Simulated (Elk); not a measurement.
# Single-point calculation of ZrN

- system: ZrN (Fm-3m, 2 atoms in the cell)
- method: DFT, LDA (Perdew-Wang), all-electron APW+lo, Dirac cores, scalar-relativistic bands; ground state, no spin polarisation (Elk 11.2.3 (patched build))

The structure derives from an entry of the Crystallography Open Database.

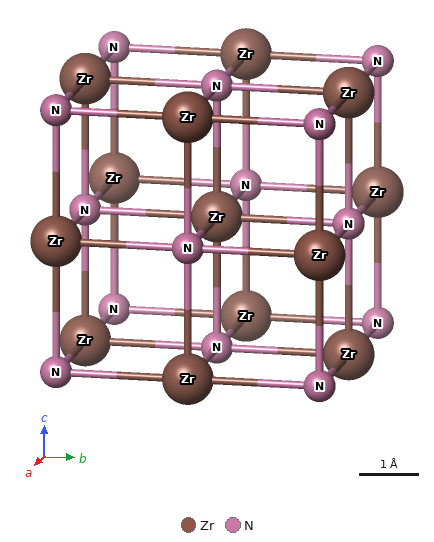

Fig. 1: The input geometry (ball-and-stick view of the cell 4 times as large as that of the calculation, set on its symmetry axes, seen slightly off an axis).

## Results in brief

- outcome: converged
- space group (tolerance 0.01 Å): Fm-3m (225)
- total energy: −3649.843424 hartree
- Fermi energy: 0.484258 hartree
- hardware: 1 thread of Arm Neoverse V1, 112 GiB of memory available, shared host
- wall time: 11 s
- peak memory: 0.05 GiB

## The input (elk.in)
```
tasks
  0

xctype
  3

rgkmax
  7.5

gmaxvr
  14.0

lmaxapw
  9

lmaxo
  7

lmaxi
  2

nrmtscf
  1.5

lradstp
  4

nempty
  5

epspot
  1e-06

epsengy
  0.0001

maxscl
  150

swidth
  0.001

sppath
  './'

avec
  0.00000000000 4.34637008664 4.34637008664
  4.34637008664 0.00000000000 4.34637008664
  4.34637008664 4.34637008664 0.00000000000

atoms
  2
  'Zr.in'
  1
  0.500000000000 0.500000000000 0.500000000000   0.000 0.000 0.000
  'N.in'
  1
  0.000000000000 0.000000000000 0.000000000000   0.000 0.000 0.000

ngridk
  10 10 10
```

Command:
```bash
OMP_NUM_THREADS=1 elk
```

## Standard output
```
┌─────────────────────────────────┐
│ Elk code version 11.2.3 started │
└─────────────────────────────────┘

┌──────────────────┐
│ Current task : 0 │
└──────────────────┘

Info(findsymcrys): atomic basis shift (lattice) :
  0.5000000000      0.5000000000      0.5000000000
See GEOMETRY.OUT for new atomic positions

┌──────────────────┐
│ Elk code stopped │
└──────────────────┘
```

## INFO.OUT (set-up, first and last loops)
```
┌─────────────────────────┐
│ Elk code version 11.2.3 │
└─────────────────────────┘

All units are atomic (Hartree, Bohr, etc.)

┌─────────────────────────────────────────────────┐
│ Ground-state run starting from atomic densities │
└─────────────────────────────────────────────────┘

Lattice vectors :
   0.000000000       4.346370087       4.346370087
   4.346370087       0.000000000       4.346370087
   4.346370087       4.346370087       0.000000000

Reciprocal lattice vectors :
 -0.7228083644      0.7228083644      0.7228083644
  0.7228083644     -0.7228083644      0.7228083644
  0.7228083644      0.7228083644     -0.7228083644

Unit cell volume      :    164.2139716
Brillouin zone volume :    1.510530505

Muffin-tin inner radius fraction :   0.1000000000E-01

Nuclei treated as point charges

Species : 1 (Zr)
 parameters loaded from : Zr.in
 name : zirconium
 nuclear charge    :   -40.00000000
 electronic charge :    40.00000000
 atomic mass :    166291.1793
 muffin-tin radius :    2.360000000
 number of radial points in muffin-tin :    897
 inner part over the whole radius :   0.9682759830E-02
 number on inner part of muffin-tin    :    641
 approximate nuclear radius :   0.8202877663E-04
 number of mesh points to nuclear radius :    330
 atomic positions (lattice), magnetic fields (Cartesian) :
  1 :   0.00000000  0.00000000  0.00000000    0.00000000  0.00000000  0.00000000

Species : 2 (N)
 parameters loaded from : N.in
 name : nitrogen
 nuclear charge    :   -7.000000000
 electronic charge :    7.000000000
 atomic mass :    25532.65216
 muffin-tin radius :    1.630000000
 number of radial points in muffin-tin :    449
 inner part over the whole radius :   0.9240344645E-02
 number on inner part of muffin-tin    :    309
 approximate nuclear radius :   0.4939692610E-04
 number of mesh points to nuclear radius :    138
 atomic positions (lattice), magnetic fields (Cartesian) :
  1 :   0.50000000  0.50000000  0.50000000    0.00000000  0.00000000  0.00000000

Total number of atoms per unit cell :    2
Total muffin-tin volume :    73.19912140
 ratio of muffin-tin to unit cell volume :   0.4457545280

Spin treatment :
 spin-unpolarised

Number of Bravais lattice symmetries :   48
Number of crystal symmetries         :   48
Crystal has inversion symmetry
Real symmetric eigensolver will be used

k-point grid :     10    10    10
k-point offset :    0.000000000       0.000000000       0.000000000
k-point set is reduced with full crystal symmetry group
Total number of k-points :       47

Muffin-tin radius times maximum |G+k| :    7.500000000
 using average radius
Maximum |G+k| for APW functions       :    3.759398496
Maximum (1/2)|G+k|²                   :    7.066538527
Maximum |G| for potential and density :    14.00000000
Constant for pseudocharge density :    8
 order of it for each species :   15  15
 order of it for pair densities of each species (exact exchange by exxq0 0: 16) :   15   6
Radial integration step length :    4

G-vector grid sizes :     28    28    28
Number of G-vectors :     7631

Maximum angular momentum used for
 APW functions            :    9
 outer part of muffin-tin :    7
 inner part of muffin-tin :    2

Total nuclear charge    :   -47.00000000
Total core charge       :    30.00000000
Total valence charge    :    17.00000000
Total excess charge     :    0.000000000
Total electronic charge :    47.00000000

Effective Wigner radius, rₛ :   0.9413285104

Number of empty states         :     10
Total number of valence states :     19
Total number of core states    :     30

Third-order local-orbitals added for an l without core states : T
Total number of local-orbitals :     21

Exchange-correlation functional :      3     0     0
 Perdew-Wang/Ceperley-Alder, Phys. Rev. B 45, 13244 (1992)
 gradient requirement :    0
 local density approximation (LDA)

Smearing type :    3
 Fermi-Dirac
Smearing width :   0.1000000000E-02
Effective electronic temperature (K) :    315.7750248

Mixing type :    3
 Broyden mixing, J. Phys. A: Math. Gen. 17, L317 (1984)

Kohn-Sham potential initialised from atomic data

┌──────────────────────────────┐
│ Self-consistent loop started │
└──────────────────────────────┘

┌─────────────────┐
│ Loop number : 1 │
└─────────────────┘

Energies :
 Fermi                       :     0.33313528193353
 sum of occupied eigenvalues :     -2154.7508722952
 electron kinetic            :      3766.1967314418
 core electron kinetic       :      3687.5727270842
 Coulomb                     :     -7299.4410760806
 Coulomb potential           :     -5765.3998295899
 nuclear-nuclear             :     -469.97194128991
 electron-nuclear            :     -7903.4388320650
 Hartree                     :      1073.9696972743
 Madelung                    :     -4416.7411612857
 xc potential                :     -155.54777414712
 exchange                    :     -112.86439823863
 correlation                 :     -4.1801941324462
 electron entropic           :    -0.29463987343059E-04
 total energy                :     -3650.2889664739

Charges :
 core                        :    30.00000000
 valence                     :    17.00000000
 interstitial                :    3.251267542
 muffin-tins (core leakage)
  species : 1 (Zr)
   atom 1                    :    37.02027652     (  0.1572798331E-04)
  species : 2 (N)
   atom 1                    :    6.728455937     (  0.3164046383E-06)
 total in muffin-tins        :    43.74873246
 total calculated charge     :    46.99912415
 total charge                :    47.00000000
 error                       :   0.8758477803E-03

[... loops left out ...]

┌──────────────────┐
│ Loop number : 16 │
└──────────────────┘

Energies :
 Fermi                       :     0.48425838785281
 sum of occupied eigenvalues :     -2149.3549527408
 electron kinetic            :      3767.8723331434
 core electron kinetic       :      3687.8671437612
 Coulomb                     :     -7300.7721267631
 Coulomb potential           :     -5762.2855044473
 nuclear-nuclear             :     -469.97194128991
 electron-nuclear            :     -7909.2828734712
 Hartree                     :      1078.4826879980
 Madelung                    :     -4419.6293745394
 xc potential                :     -154.94178143689
 exchange                    :     -112.76976179409
 correlation                 :     -4.1737868463764
 electron entropic           :    -0.81720740976533E-04
 total energy                :     -3649.8434239809

Charges :
 core                        :    30.00000000
 valence                     :    17.00000000
 interstitial                :    3.499400559
 muffin-tins (core leakage)
  species : 1 (Zr)
   atom 1                    :    37.47021325     (  0.1485120233E-04)
  species : 2 (N)
   atom 1                    :    6.030386188     (  0.3331135254E-06)
 total in muffin-tins        :    43.50059944
 total calculated charge     :    46.99935496
 total charge                :    47.00000000
 error                       :   0.6450366683E-03

┌──────────────────────────────┐
│ Self-consistent loop stopped │
└──────────────────────────────┘

Wrote STATE.OUT
```

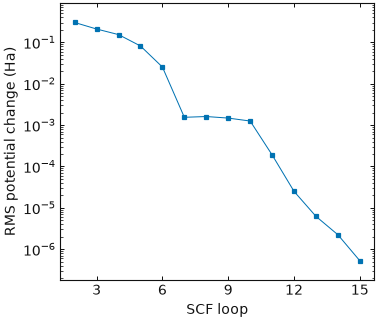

Fig. 2: Convergence of the self-consistent field: RMS potential change against the SCF loop. The residual falls almost steadily, with no more than small rises.
